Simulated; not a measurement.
Single-point calculation, with input and output: Ru

Ru (Fm-3m, 1 atom in the cell), computed with DFT, PBE, plane waves, PAW, no spin polarisation.

The structure derives from an entry of the Crystallography Open Database. Figures and captions count atoms from 1; the log counts them from 0 in places.

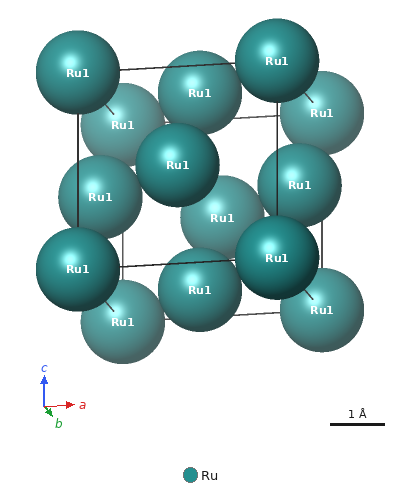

Fig. 1: The input geometry (spheres-only view of the cell 4 times as large as that of the calculation, set on its symmetry axes, seen at an oblique angle; atoms are numbered from 1 in the order of the input).

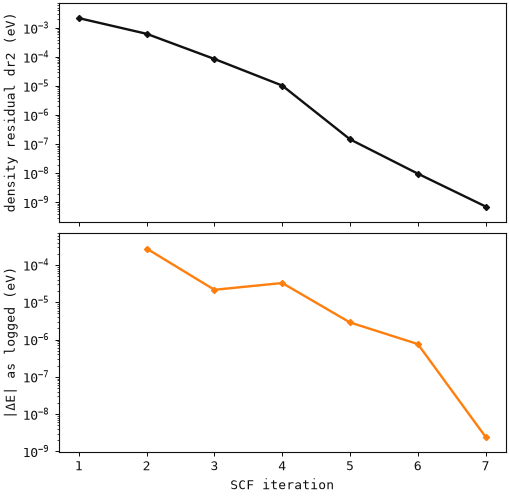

Fig. 2: Convergence of the self-consistent field: density residual dr2 and size of the energy change against the SCF iteration. The residual falls at every step.

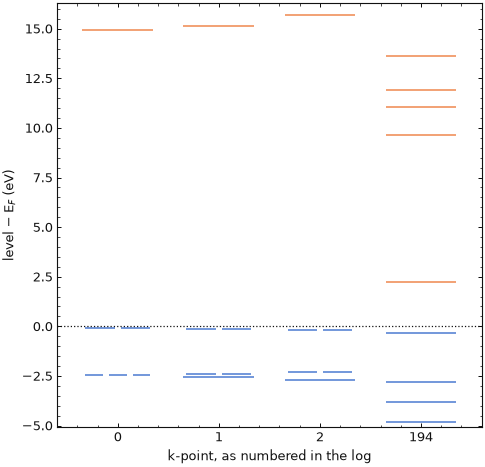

Fig. 3: Kohn–Sham levels near the Fermi level (dotted) at the few k-points that the log prints; levels within 0.02 eV of each other stand side by side. The system is metallic on the full mesh.

The input that produced these results follows, with the program's output.

Input file:
```yaml
crystal:
  lattice:
    - [0.0, 1.9050840396, 1.9050840396]
    - [1.9050840396, 0.0, 1.9050840396]
    - [1.9050840396, 1.9050840396, 0.0]
  atoms:
    - { symbol: Ru, position: [0.0, 0.0, 0.0] }
basis:
  ecutwfc: 420
kpoints:
  mp_grid: { grid: [18, 18, 18] }
hamiltonian:
  xc: pbe
scf:
  occupations: { method: gaussian, width: 0.1 }
  convergence: { dr2_threshold: 1.0e-08 }
  n_extra_bands: 8
output:
  forces: true
  eigenvalues: true
  stress: true
```

Launched with:
```bash
dft run input.yaml --threads 4 --pin off --max-ram 2560MiB --backend cpu --events-out ev --progress --plain --runs-dir out
```

Log:
```
Warning: output.stress: scf.convergence.dr2_threshold = 1e-8 eV is looser than the 1e-10 eV advised for a printed stress (1e-10 eV for each atom of the cell: 1). What an SCF threshold leaves in a stress goes as its square root, and in the free energy as the threshold itself, and one threshold admits the most on a small cell: of the crystals measured, under no hybrid functional and no lock of the moments, on runs that ended without the residual-converged pass, on stresses that held no estimate of that error, the worst erred by over 100 MPa in a component at 1e-7 eV an atom and by under 5 at 1e-10. Set scf.convergence.dr2_threshold to 1e-10 eV or tighter. The threshold is an SCF's pass mark: one that does not reach it within its budget of iterations ends unconverged, or closes short of it on a stop that the run arms, and scf.convergence.dr2_threshold's page says what that costs each kind of run
scf.n_extra_bands = 8 over 8 filled bands (N_el = 16.0): the run solves 16 bands
Engine: dft, x86_64-unknown-linux-gnu
Pseudopotentials: kind: paw
Pseudopotential: Ru, paw, valence charge 16, recommended cutoff 420 eV (normal), Ru.paw
Functional definition: PBE
  parameter kappa = 0.804
  parameter beta = 0.06672455060314922
  exchange = pbe_x(kappa = kappa, mu = beta*pi^2/3)
  correlation = pbe_c(beta = beta)
Crystal: 1 atoms, lattice volume = 13.828 Å³
Basis set: ecut = 420 eV, 283 PW (Γ), exchange–correlation on 40×40×40 points (8 copies of the dense FFT grid, shifted against one another)
Bands: 16, of which v1, the nominal top of the filled ones, is band 8 counted from 1 (7 counted from 0)
Symmetry: 48 space group operations
Space group: Fm-3m (ITA 225), of the structure as read, at distance tolerance 2.4e-5 Å
k-points: 195 of 5832
Non-local potential: Ru, projectors of the file, l = 0: 3, l = 1: 2, l = 2: 2, l = 3: 1
PAW form: soft (Blöchl's): semilocal exchange-correlation on the pseudo side does not see the compensation charge
PAW one-centre angular grid: Ru, 590 points (default); XC on 64 Gauss nodes
Initial density: superposition of atomic densities (neutral atoms: chi_scale 0, normalization atom), corrected by the library's trained network
Initial wavefunctions: pseudopotential atomic-orbital guess
Functional: x = pbe(κ = 0.804, μ = 0.2195149727645171), c = pbe(β = 0.06672455060314922)
SCF iter   1: F=—  HF=-5878.580136 eV  |F-HF|=—  |Δ(HF+E_count)|=         —  Δρ=7.56e-3  dr2=2.18e-3  ethr=1.77e-3  ⟨swp⟩=5.6  Hψ=16172  notcnv=0  defer=26
preconditioner: auto → none  [metal: Δε(μ)=0.028 eV  Ē_g=19.121 eV  σ=0.100 eV  W_gap=0.15  n_scr=0 (ndim 8)  ℏωp=28.2 eV  f_vac=0.000  D(μ)=1.02/eV (n_scr^D=14)]
SCF iter   2: F=—  HF=-5878.579860 eV  |F-HF|=—  |Δ(HF+E_count)|=   2.76e-4  Δρ=3.96e-3  dr2=6.29e-4  ethr=1.36e-5  ⟨swp⟩=2.1  Hψ=5890  notcnv=0  defer=169
SCF iter   3: F=—  HF=-5878.579839 eV  |F-HF|=—  |Δ(HF+E_count)|=   2.16e-5  Δρ=1.67e-3  dr2=8.56e-5  ethr=3.93e-6  ⟨swp⟩=2.8  Hψ=4141  notcnv=0  defer=169
SCF iter   4: F=—  HF=-5878.579871 eV  |F-HF|=—  |Δ(HF+E_count)|=   3.28e-5  Δρ=2.97e-4  dr2=1.04e-5  ethr=5.35e-7  ⟨swp⟩=1.1  Hψ=2708  notcnv=0  defer=169
SCF iter   5: F=—  HF=-5878.579869 eV  |F-HF|=—  |Δ(HF+E_count)|=   2.87e-6  Δρ=3.97e-5  dr2=1.47e-7  ethr=6.52e-8  ⟨swp⟩=2.6  Hψ=4046  notcnv=0  defer=169
SCF iter   6: F=—  HF=-5878.579869 eV  |F-HF|=—  |Δ(HF+E_count)|=   7.56e-7  Δρ=8.98e-6  dr2=9.68e-9  ethr=6.25e-11  ⟨swp⟩=6.5  Hψ=14884  notcnv=0
SCF iter   7: F=-5878.579869 eV  HF=-5878.579869 eV  |F-HF|=5.32e-10  |Δ(HF+E_count)|=   2.44e-9  Δρ=2.34e-6  dr2=7.17e-10  ethr=6.05e-11  ⟨swp⟩=2.2  Hψ=8863  notcnv=0
SCF 1 converged in 7 iterations: F = -5878.579869 eV  dr2 = 7.17e-10
  greatest PAW one-centre occupation: 0.998 electrons in one spin orbital (limit 2), on the Ru atom at site 0 (counted from 0), in its partial waves of l = 0
SCF converged after 7 iterations
Free energy (F): -5878.579869 eV
Harris-Foulkes:  -5878.579869 eV  (|F-HF|=5.32e-10)
Internal energy: -5878.574777 eV  (E = F + TS)
E sigma→0 (E₀):  -5878.577323 eV
Entropy (-TS):   -0.005093 eV (-5.093 meV/atom)
Fermi energy:    22.879585 eV
--- Per-component energies (eV) ---
  E_band       = -60.183277
  E_kinetic    = 513.847796
  E_local      = -1276.518524  (includes V_loc(G=0)·N_el)
  E_nonlocal   = 343.107490
  E_hartree    = 410.052252
  E_xc         = -190.430006
  E_vxc        = -239.067224  (∫ρ·V_xc dr)
  E_paw        = -3460.723633  (= ΣΔE_a)
  E_vpaw       = -221.658204  (= ΣTr[D̂ρ^β])
  E_aug_tail   = -0.000195  (compensation charges beyond the density's cutoff)
  E_ewald      = -2217.909957
  E_smearing   = -0.005093  (= −TS)
  E_closure    = 0.000000  (closes the sum)
  Σ components = -5878.579869   (vs F -5878.579869, Δ=0.00e0)
--- Forces (eV/Å), atoms counted from 1 ---
  atom   1  Ru    -0.00000000     0.00000000     0.00000000
  max |Σ_I F_I| component: 6.37e-32 eV/Å
--- Stress (GPa, compression-positive) ---
        0.016052       0.000000       0.000000
       -0.000000       0.016052       0.000000
        0.000000       0.000000       0.016052
  P = ⅓ Tr σ = 0.0161 GPa (0.161 kbar)
--- Band table (eV; the first three rows and the last of 195) ---
  k-point 0: bands = ["-50.0721", "-19.4787", "-19.4787", "-19.4787", "15.1216", "20.4042", "20.4042", "20.4042", "22.7877", "22.7877", "37.7889", "43.2895", "43.2895", "43.2895", "49.3109", "55.7975"]
  k-point 1: bands = ["-50.0672", "-19.5103", "-19.4828", "-19.4828", "15.2511", "20.3366", "20.4589", "20.4589", "22.7528", "22.7528", "38.0021", "42.6827", "43.4977", "43.4977", "50.0499", "54.9146"]
  k-point 2: bands = ["-50.0527", "-19.6011", "-19.4947", "-19.4947", "15.6215", "20.1668", "20.6017", "20.6017", "22.6765", "22.6765", "38.5850", "41.4005", "44.1004", "44.1004", "51.2115", "53.6636"]
  k-point 194: bands = ["-49.8489", "-20.1891", "-20.0884", "-19.8564", "18.0561", "19.0641", "20.0840", "22.5259", "25.1170", "32.5433", "33.9227", "34.7954", "36.4805", "47.5878", "48.5415", "52.3216"]
```

Key numbers:

```json
{"quantity": "outcome", "value": "converged"}
{"quantity": "space group (tolerance 0.01 Å)", "value": "Fm-3m (225)"}
{"quantity": "electrons treated", "value": "16"}
{"quantity": "free energy", "value": "−5878.5799 eV"}
{"quantity": "Fermi energy", "value": "22.880 eV"}
{"quantity": "gap on the k-point mesh", "value": "none (metallic)"}
{"quantity": "pressure", "value": "0.02 GPa"}
{"quantity": "largest force (length of the vector)", "value": "under 0.001 eV/Å"}
{"quantity": "hardware", "value": "4 threads of Intel Xeon @ 2.30GHz, 28 GiB of memory available, shared host"}
{"quantity": "wall time", "value": "0.86 s (CPU time 2.4 s)"}
{"quantity": "peak memory", "value": "0.38 GiB"}
```

Settings noted for this run: scf.convergence.dr2_threshold set to 1e-08; scf.n_extra_bands set to 8. Warnings of the run: the SCF threshold is looser than advised for the printed stress.
